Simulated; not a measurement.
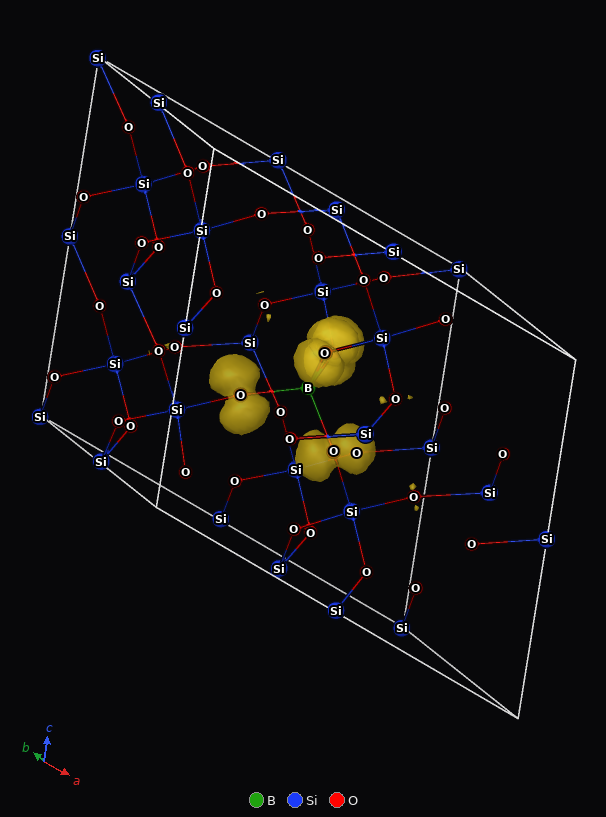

*B on a silicon site in SiO2 (48-site supercell, relaxed). Density of the Kohn–Sham states between −0.04 and +0.04 eV from the Fermi level, scaled to one electron: yellow surface at 0.04 1/Å³, in the supercell (defect at the centre) seen slightly off an axis.*

Host space group I-42d; k mesh 2×2×2, Gaussian smearing of 0.05 eV; spin-polarised. Periodic copies of the defect are only 9.5 Å apart, so its states may overlap. The defect started at one place with small seeded moments; other sites and spin states weren't tried.

These are results of DFT PBE, scalar-relativistic, plane waves, PAW, not measurements.

Core electrons are frozen (PAW), so the fields are smoothed inside the atomic spheres.

Q: Is this a localised defect state, and where does it sit?

A: The summed density of these states is localised: over 95 % of it stands above the even share that like atoms far from the site hold, and about 85 % lies on the five atoms within 1.5 Å of the site, out of 48. The largest shares are on four O atoms 1.5 Å from the site (85 % together).
- Shares are sums over atomic cells sized by the Bader volumes.
- Semilocal functionals tend to spread such a state over equivalent atoms; it may sit on fewer of them in truth.
- Semilocal functionals spread out holes in oxides and halides, where they can trap themselves on one or two anions.
- Projected on a minimal set of atomic orbitals, a measure other than the cells, its character is O 2p (over 95 %).
- The window holds 2 spin-orbitals, partly filled, all of one spin.
- The perfect supercell's gap on this k mesh is 6.0 eV (semilocal functionals narrow gaps, and a coarse mesh can miss the band edges).

Time and hardware: 4 timed runs behind this (inputs of 48 atoms) needed 5.2 s to 3.7 min of wall time each, on 4 threads of Intel Xeon Platinum 8488C (Sapphire Rapids). Launch command: `dft run input.yaml --threads 4 --pin off --max-ram 10240MiB --backend cpu --events-out ev --progress --plain --runs-dir out`. The hosts were shared, so the times are rough. The program was a development build.
